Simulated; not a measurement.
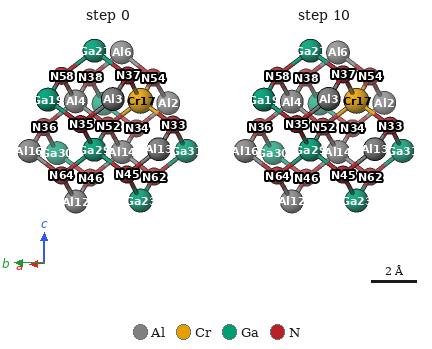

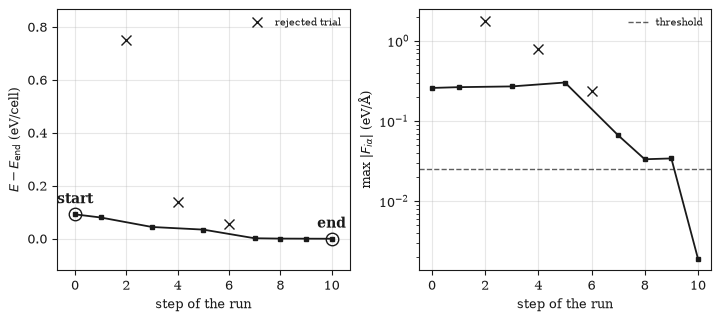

First and last geometry of a relaxation of a defect cell of composition Al₁₆CrGa₁₅N₃₂ (cell charge −1) (coarse preliminary run), with the history of the run. A ball-and-stick model of the atoms within 4.2 Å of the atom that moves most (axes of the cell of the calculation), seen from a free direction.

Case: Cr on a Ga site (a), charge -1, atoms relaxed at the host's cell.

Theory: DFT PBE, scalar-relativistic, plane waves, PAW. Set-up: plane-wave cutoff 420 eV; k-point mesh 1 × 1 × 1; occupations gaussian; smearing width 0.01 eV; collinear spin; atoms relaxed in a fixed cell; force threshold 0.025 eV/Å; at most 45 steps.

Q: Read the history and describe the run.

A: It converged. The energy falls by 92.2 meV per cell of the calculation in 7 accepted moves (10 points after the start). Largest force component: 0.26 eV/Å at the start, 0.0019 eV/Å at the end. The line search rejected the trial steps at points 2, 4, 6 of the run, counted from 0. The largest moves, 0.070 Å, are those of N atoms. By element the largest moves are N 0.070 Å, Al 0.018 Å, Ga 0.009 Å. Cr stays in place. The lattice vectors keep their values. Among the contacts that change: Cr–N 1.958 → 2.022 Å, Ga–N 1.999 → 1.952 Å, Al–N 1.903 → 1.879 Å, Ga–N 1.975 → 1.984 Å. Bond angles that change, for instance: Al–N–Cr 110.4° → 108.1°, Al–N–Ga 108.4° → 110.4°.

```csv
step,"E − E(0), meV/atom","largest force component, eV/Å",note
0,0.00,0.2600,
1,-0.18,0.2659,
2,10.27,1.7995,rejected
3,-0.75,0.2716,
4,0.73,0.8053,rejected
5,-0.90,0.3039,
6,-0.58,0.2414,rejected
7,-1.41,0.0666,
8,-1.43,0.0335,
9,-1.44,0.0343,
10,-1.44,0.0019,
```

Limits of the set-up: the k-point mesh may be coarse for a cell with partly filled bands; the cell is charged, on a uniform background, and energies carry no finite-size correction.

Cost: the PBE relaxation behind this (64 atoms in its input) took 99 s of wall time on 4 threads of Intel Xeon 6975P-C (Granite Rapids), with a peak memory of 1.5 GiB. Command: `dft run input.yaml --threads 4 --pin off --max-ram 10240MiB --backend cpu --events-out ev --progress --plain --runs-dir out`. The machine was shared, so the time is rough. The program was a development build.
